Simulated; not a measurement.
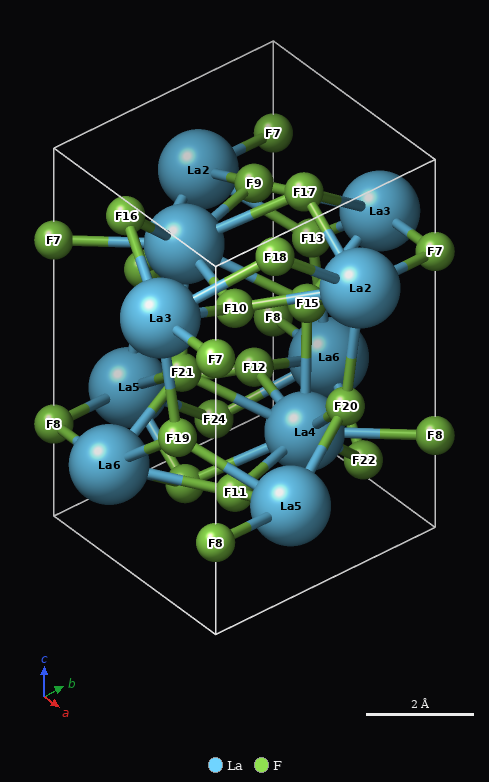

**Figure 1.** The structure as given in the input (ball-and-stick view of the cell of the calculation, seen slightly off an axis; atoms are numbered from 1 in the order of the input).

Field-gradient calculation of LaF₃ (part 1 of 2)

- system: LaF₃ (P-3c1, 24 atoms in the cell)
- method: DFT, PBE, plane-wave PAW, default files, scalar-relativistic, no spin polarisation

The structure derives from a Materials Project entry. Figures and captions count atoms from 1; the log counts them from 0 in places.

Input file
```yaml
crystal:
  lattice:
    - [7.1672003679, 0.0, 0.0]
    - [-3.5836001839, 6.2069775926, 0.0]
    - [0.0, 0.0, 7.33175557]
  atoms:
    - { symbol: La, position: [0.34180189, 0.34180189, 0.75] }
    - { symbol: La, position: [0.0, 0.65819811, 0.75] }
    - { symbol: La, position: [0.65819811, 0.0, 0.75] }
    - { symbol: La, position: [0.65819811, 0.65819811, 0.25] }
    - { symbol: La, position: [0.0, 0.34180189, 0.25] }
    - { symbol: La, position: [0.34180189, 0.0, 0.25] }
    - { symbol: F, position: [0.0, 0.0, 0.75] }
    - { symbol: F, position: [0.0, 0.0, 0.25] }
    - { symbol: F, position: [0.3333333333, 0.6666666667, 0.81773157] }
    - { symbol: F, position: [0.6666666667, 0.3333333333, 0.68226843] }
    - { symbol: F, position: [0.6666666667, 0.3333333333, 0.18226843] }
    - { symbol: F, position: [0.3333333333, 0.6666666667, 0.31773157] }
    - { symbol: F, position: [0.31185487, 0.94404266, 0.58139909] }
    - { symbol: F, position: [0.05595734, 0.36781221, 0.58139909] }
    - { symbol: F, position: [0.63218779, 0.68814513, 0.58139909] }
    - { symbol: F, position: [0.36781221, 0.05595734, 0.91860091] }
    - { symbol: F, position: [0.68814513, 0.63218779, 0.91860091] }
    - { symbol: F, position: [0.94404266, 0.31185487, 0.91860091] }
    - { symbol: F, position: [0.68814513, 0.05595734, 0.41860091] }
    - { symbol: F, position: [0.94404266, 0.63218779, 0.41860091] }
    - { symbol: F, position: [0.36781221, 0.31185487, 0.41860091] }
    - { symbol: F, position: [0.63218779, 0.94404266, 0.08139909] }
    - { symbol: F, position: [0.31185487, 0.36781221, 0.08139909] }
    - { symbol: F, position: [0.05595734, 0.68814513, 0.08139909] }
kpoints:
  mp_grid: { grid: [4, 4, 3] }
scf:
  occupations: { method: fermi_dirac, width: 0.02 }
hamiltonian:
  xc: pbe
  pseudopotentials: { kind: paw }
output:
  forces: true
  stress: true
  populations: true
  efg: { quadrupole_moments_barn: { La: 0.206 }, contact_densities: true }
  write_density: true
  write_potential: true
  elf: true
  volumetric_format: npy
```

Command:
```bash
dft run input.yaml --threads 1 --pin off --max-ram 3072MiB --backend cpu --events-out ev --progress --plain --runs-dir out
```

What the program printed
```
La: projections on atomic orbitals take those of the free atom [Kr 4d10] 4f0 5s2 5p6 5d1 6s2, of charge +0.00 (hamiltonian.pseudopotentials.projection_atoms); the dataset's partial waves leave at most 1.9e-5 of an orbital's norm unspanned inside its sphere
La: output.efg is read without spin–orbit coupling, which moves field gradients at and beside such atoms by some per cent and up to a factor of two; PAW files take it under magnetization.noncollinear and magnetization.spin_orbit
Engine: dft, aarch64-unknown-linux-gnu
Pseudopotentials: kind: paw
Pseudopotential: La, paw, valence charge 11, recommended cutoff 420 eV (normal), La.paw
Pseudopotential: F, paw, valence charge 7, recommended cutoff 420 eV (normal), F.paw
Functional definition: PBE
  parameter kappa = 0.804
  parameter beta = 0.06672455060314922
  exchange = pbe_x(kappa = kappa, mu = beta*pi^2/3)
  correlation = pbe_c(beta = beta)
Crystal: 24 atoms, lattice volume = 326.165 Å³
Basis set: ecut = 420 eV, 6307 PW (Γ), exchange–correlation on 96×96×100 points (8 copies of the dense FFT grid, shifted against one another)
Bands: 120, of which v1, the nominal top of the filled ones, is band 96 counted from 1 (95 counted from 0)
Symmetry: 12 space group operations
Space group: P-3c1 (ITA 165), of the structure as read, at distance tolerance 6.9e-5 Å
k-points: 9 of 48
Non-local potential: La, projectors of the file, l = 0: 3, l = 1: 2, l = 2: 2, l = 3: 3
Non-local potential: F, projectors of the file, l = 0: 2, l = 1: 2, l = 2: 1
PAW form: soft (Blöchl's): semilocal exchange-correlation on the pseudo side does not see the compensation charge
PAW one-centre angular grid: La, 590 points (default); XC on 64 Gauss nodes
PAW one-centre angular grid: F, 110 points (default); XC on 64 Gauss nodes
Initial density: superposition of atomic densities (neutral atoms: chi_scale 0, normalization atom), corrected by the library's trained network
Initial wavefunctions: pseudopotential atomic-orbital guess
Functional: x = pbe(κ = 0.804, μ = 0.2195149727645171), c = pbe(β = 0.06672455060314922)
SCF iter   1: F=—  HF=-52100.453996 eV  |F-HF|=—  |Δ(HF+E_count)|=         —  Δρ=1.80e-3  dr2=6.51e-3  ethr=1.77e-3  ⟨swp⟩=4.0  Hψ=3996  notcnv=0
preconditioner: auto → Resta (q_TF=auto, 2.498 Å⁻¹)  ε∞=4.6  [insulator: Δε(μ)=6.247 eV  Ē_g=14.927 eV  σ=0.020 eV  W_gap=1.00  n_scr=82 (ndim 8)  ℏωp=28.5 eV  f_vac=0.042  D(μ)=0.00/eV (n_scr^D=0)  ε∞_Penn≈4.6]
SCF iter   2: F=—  HF=-52100.458997 eV  |F-HF|=—  |Δ(HF+E_count)|=   5.00e-3  Δρ=9.75e-4  dr2=1.53e-3  ethr=3.39e-6  ⟨swp⟩=3.0  Hψ=2410  notcnv=0
SCF iter   3: F=—  HF=-52100.461369 eV  |F-HF|=—  |Δ(HF+E_count)|=   2.37e-3  Δρ=3.75e-4  dr2=4.52e-4  ethr=7.99e-7  ⟨swp⟩=2.0  Hψ=1841  notcnv=0
SCF iter   4: F=—  HF=-52100.461594 eV  |F-HF|=—  |Δ(HF+E_count)|=   2.26e-4  Δρ=9.19e-5  dr2=2.76e-5  ethr=2.36e-7  ⟨swp⟩=2.0  Hψ=1888  notcnv=0
SCF iter   5: F=—  HF=-52100.462203 eV  |F-HF|=—  |Δ(HF+E_count)|=   6.09e-4  Δρ=3.24e-5  dr2=2.56e-6  ethr=1.44e-8  ⟨swp⟩=2.0  Hψ=1944  notcnv=0
SCF iter   6: F=—  HF=-52100.462204 eV  |F-HF|=—  |Δ(HF+E_count)|=   4.16e-7  Δρ=1.60e-5  dr2=5.08e-7  ethr=1.33e-9  ⟨swp⟩=2.0  Hψ=1844  notcnv=0
SCF iter   7: F=-52100.462204 eV  HF=-52100.462204 eV  |F-HF|=4.66e-8  |Δ(HF+E_count)|=   2.27e-7  Δρ=3.45e-6  dr2=5.31e-8  ethr=5.21e-11  ⟨swp⟩=9.7  Hψ=8137  notcnv=0
SCF 1 converged in 7 iterations: F = -52100.462204 eV  dr2 = 5.31e-8
  greatest PAW one-centre occupation: 0.974 electrons in one spin orbital (limit 2), on the La atom at site 5 (counted from 0), in its partial waves of l = 0
SCF converged after 7 iterations
Free energy (F): -52100.462204 eV
Harris-Foulkes:  -52100.462204 eV  (|F-HF|=4.66e-8)
Internal energy: -52100.462204 eV  (E = F + TS)
E sigma→0 (E₀):  -52100.462204 eV
Fermi energy:    9.167150 eV
--- Per-component energies (eV) ---
  E_band       = -476.155457
  E_kinetic    = 4877.266676
  E_local      = -11209.344615  (includes V_loc(G=0)·N_el)
  E_nonlocal   = 1895.769992
  E_hartree    = 4137.115295
  E_xc         = -2281.914384
  E_vxc        = -2738.266947  (∫ρ·V_xc dr)
  E_paw        = -36110.558411  (= ΣΔE_a)
  E_vpaw       = -1575.856298  (= ΣTr[D̂ρ^β])
  E_aug_tail   = 0.037048  (compensation charges beyond the density's cutoff)
  E_ewald      = -13408.833807
  E_smearing   = -0.000000  (= −TS)
  E_closure    = -0.000000  (closes the sum)
  Σ components = -52100.462204   (vs F -52100.462204, Δ=0.00e0)
--- Forces (eV/Å), atoms counted from 1 ---
  atom   1  La     0.00262124     0.00454012    -0.00000000
  atom   2  La     0.00262124    -0.00454012    -0.00000000
  atom   3  La    -0.00524248     0.00000000    -0.00000000
  atom   4  La    -0.00262124    -0.00454012     0.00000000
  atom   5  La    -0.00262124     0.00454012     0.00000000
  atom   6  La     0.00524248    -0.00000000     0.00000000
  atom   7  F     -0.00000000    -0.00000000    -0.00000000
  atom   8  F      0.00000000     0.00000000     0.00000000
  atom   9  F      0.00000000     0.00000000     0.00423728
  atom  10  F     -0.00000000    -0.00000000    -0.00423728
  atom  11  F      0.00000000    -0.00000000    -0.00423728
  atom  12  F      0.00000000     0.00000000     0.00423728
  atom  13  F     -0.02368054    -0.02445193    -0.03992085
  atom  14  F      0.03301626    -0.00828198    -0.03992085
  atom  15  F     -0.00933572     0.03273391    -0.03992085
  atom  16  F     -0.02368054     0.02445193     0.03992085
  atom  17  F      0.03301626     0.00828198     0.03992085
  atom  18  F     -0.00933572    -0.03273391     0.03992085
  atom  19  F      0.02368054     0.02445193     0.03992085
  atom  20  F     -0.03301626     0.00828198     0.03992085
  atom  21  F      0.00933572    -0.03273391     0.03992085
  atom  22  F      0.02368054    -0.02445193    -0.03992085
  atom  23  F     -0.03301626    -0.00828198    -0.03992085
  atom  24  F      0.00933572     0.03273391    -0.03992085
  max |Σ_I F_I| component: 1.56e-17 eV/Å
--- Stress (GPa, compression-positive) ---
        3.633051      -0.000000       0.000000
       -0.000000       3.633051      -0.000000
        0.000000      -0.000000       3.471211
  P = ⅓ Tr σ = 3.5791 GPa (35.791 kbar)
--- PAW observables at the nuclei: V_zz in 10²¹ V/m², potentials from the cell's mean, atoms counted from 1 ---
  atom   1  La V_zz =    -3.250278   η = 0.8598   by run symmetry: allowed   C_q = -16.1898 MHz
            electrostatic potential = -9874.419153 V   contact ρ = 2247071.698921 e/Å³
  atom   2  La V_zz =    -3.250278   η = 0.8598   by run symmetry: allowed   C_q = -16.1898 MHz
            electrostatic potential = -9874.419153 V   contact ρ = 2247071.698921 e/Å³
  atom   3  La V_zz =    -3.250278   η = 0.8598   by run symmetry: allowed   C_q = -16.1898 MHz
            electrostatic potential = -9874.419153 V   contact ρ = 2247071.698914 e/Å³
  atom   4  La V_zz =    -3.250278   η = 0.8598   by run symmetry: allowed   C_q = -16.1898 MHz
            electrostatic potential = -9874.419153 V   contact ρ = 2247071.698921 e/Å³
  atom   5  La V_zz =    -3.250278   η = 0.8598   by run symmetry: allowed   C_q = -16.1898 MHz
            electrostatic potential = -9874.419153 V   contact ρ = 2247071.698921 e/Å³
  atom   6  La V_zz =    -3.250278   η = 0.8598   by run symmetry: allowed   C_q = -16.1898 MHz
            electrostatic potential = -9874.419153 V   contact ρ = 2247071.698914 e/Å³
  atom   7  F  V_zz =    -2.482008   η = 0.0000   by run symmetry: allowed
            electrostatic potential = -741.890767 V   contact ρ = 3127.258779 e/Å³
  atom   8  F  V_zz =    -2.482008   η = 0.0000   by run symmetry: allowed
            electrostatic potential = -741.890767 V   contact ρ = 3127.258779 e/Å³
  atom   9  F  V_zz =    -3.423297   η = 0.0000   by run symmetry: allowed
            electrostatic potential = -741.862027 V   contact ρ = 3127.317936 e/Å³
  atom  10  F  V_zz =    -3.423297   η = 0.0000   by run symmetry: allowed
            electrostatic potential = -741.862027 V   contact ρ = 3127.317936 e/Å³
  atom  11  F  V_zz =    -3.423297   η = 0.0000   by run symmetry: allowed
            electrostatic potential = -741.862027 V   contact ρ = 3127.317936 e/Å³
  atom  12  F  V_zz =    -3.423297   η = 0.0000   by run symmetry: allowed
            electrostatic potential = -741.862027 V   contact ρ = 3127.317936 e/Å³
  atom  13  F  V_zz =    -2.062136   η = 0.4158   by run symmetry: allowed
            electrostatic potential = -742.183280 V   contact ρ = 3127.240581 e/Å³
  atom  14  F  V_zz =    -2.062136   η = 0.4158   by run symmetry: allowed
            electrostatic potential = -742.183280 V   contact ρ = 3127.240581 e/Å³
  atom  15  F  V_zz =    -2.062136   η = 0.4158   by run symmetry: allowed
            electrostatic potential = -742.183280 V   contact ρ = 3127.240581 e/Å³
  atom  16  F  V_zz =    -2.062136   η = 0.4158   by run symmetry: allowed
            electrostatic potential = -742.183280 V   contact ρ = 3127.240581 e/Å³
  atom  17  F  V_zz =    -2.062136   η = 0.4158   by run symmetry: allowed
            electrostatic potential = -742.183280 V   contact ρ = 3127.240581 e/Å³
  atom  18  F  V_zz =    -2.062136   η = 0.4158   by run symmetry: allowed
            electrostatic potential = -742.183280 V   contact ρ = 3127.240581 e/Å³
  atom  19  F  V_zz =    -2.062136   η = 0.4158   by run symmetry: allowed
            electrostatic potential = -742.183280 V   contact ρ = 3127.240581 e/Å³
  atom  20  F  V_zz =    -2.062136   η = 0.4158   by run symmetry: allowed
            electrostatic potential = -742.183280 V   contact ρ = 3127.240581 e/Å³
  atom  21  F  V_zz =    -2.062136   η = 0.4158   by run symmetry: allowed
            electrostatic potential = -742.183280 V   contact ρ = 3127.240581 e/Å³
  atom  22  F  V_zz =    -2.062136   η = 0.4158   by run symmetry: allowed
            electrostatic potential = -742.183280 V   contact ρ = 3127.240581 e/Å³
  atom  23  F  V_zz =    -2.062136   η = 0.4158   by run symmetry: allowed
            electrostatic potential = -742.183280 V   contact ρ = 3127.240581 e/Å³
  atom  24  F  V_zz =    -2.062136   η = 0.4158   by run symmetry: allowed
            electrostatic potential = -742.183280 V   contact ρ = 3127.240581 e/Å³
--- Band table (eV; the first three rows and the last of 9) ---
  k-point 0: bands = ["-22.5525", "-22.4495", "-22.3651", "-22.3651", "-22.3590", "-22.3590", "-14.4947", "-14.4321", "-14.3345", "-14.2982", "-14.1238", "-14.0500", "-14.0226", "-13.9345", "-13.9345", "-13.9155", "-13.9155", "-13.7109", "-13.6924", "-13.6924", "-13.6501", "-13.6501", "-13.5329", "-13.3677", "-6.1673", "-6.1673", "-6.1462", "-6.1303", "-6.1303", "-6.0502", "-6.0502", "-5.9816", "-5.9816", "-5.8280", "-5.8280", "-5.8000", "-5.8000", "-5.7010", "-5.6085", "-5.5630", "-5.4370", "-5.3273", "2.9894", "3.0040", "3.0074", "3.2202", "3.2202", "3.2411", "3.2411", "3.4153", "3.4153", "3.5323", "3.5323", "3.8925", "3.8925", "3.9448", "3.9448", "4.0914", "4.0914", "4.1885", "4.2588", "4.4945", "4.5827", "4.5933", "4.5962", "4.5962", "4.7568", "4.7568", "4.8490", "5.0818", "5.0835", "5.1485", "5.1485", "5.1695", "5.1759", "5.1759", "5.2353", "5.2545", "5.2545", "5.4012", "5.4012", "5.4285", "5.4285", "5.4747", "5.4747", "5.5416", "5.6724", "5.7008", "5.7008", "5.7056", "5.7056", "5.7299", "5.9482", "5.9482", "6.0044", "6.0809", "12.3209", "12.3209", "12.3236", "12.3236", "12.3742", "12.4097", "12.4097", "12.4157", "12.4161", "12.4161", "12.4329", "12.4411", "12.4411", "12.4536", "12.4658", "12.4658", "12.4670", "12.4771", "12.4771", "12.4828", "12.4828", "12.4969", "12.5004", "12.5007"]
```

The run behind this (24 atoms in its input) took 43 s on one thread of Arm Neoverse V1, with a peak memory of 0.76 GiB. The host was shared, so the time is rough. The program was a development build.
